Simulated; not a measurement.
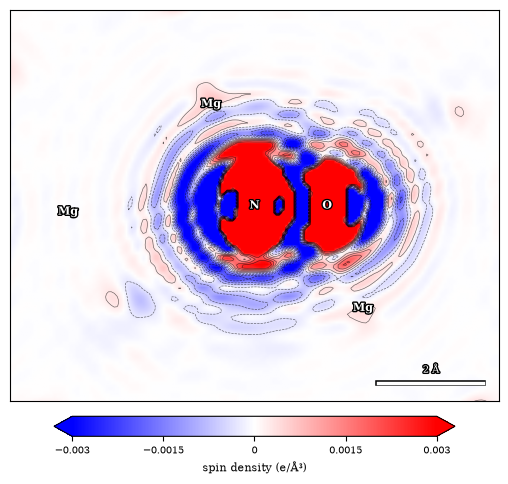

The picture shows: N on an oxygen site in MgO2 (48-site supercell, relaxed). Spin density (up less down): a map on a plane through the defect site (centre) and two of its neighbours; periodic copies of the defect may show near the edges.

Host space group Pa-3; k mesh 2×2×2, Gaussian smearing of 0.05 eV; spin-polarised. The host cell comes from a database of computed structures, not from a measurement. Periodic copies of the defect are only 8.4 Å apart, so its states may overlap. The defect started at one place with small seeded moments; other sites and spin states weren't tried.

All numbers below come from an electronic-structure code, DFT PBE, scalar-relativistic, plane waves, PAW.

Core electrons are frozen (PAW), so the fields are smoothed inside the atomic spheres.

> How large is the moment, and where does it sit?

The supercell carries 1.0 μB.
- The unpaired spin is localised: over 95 % of it stands above the even share that like atoms far from the site hold, and about 90 % lies on the two atoms within 1.7 Å of the site, out of 48. The largest shares are on the N atom at the site (65 %) and one O atom 1.4 Å from the site (25 %).
- Shares are sums over atomic cells sized by the Bader volumes, so neighbours' cells catch the tails of the central atom's orbitals, and their own moments can be near zero or opposite.

Time and hardware: 3 timed runs behind this (inputs of 48 atoms) took 4.2 s to 3 min of wall time each, on 4 threads of Arm Neoverse V1. Launch command: `dft run input.yaml --threads 4 --pin off --max-ram 10240MiB --backend cpu --events-out ev --progress --plain --runs-dir out`. The machines were shared, and the program was a development build.
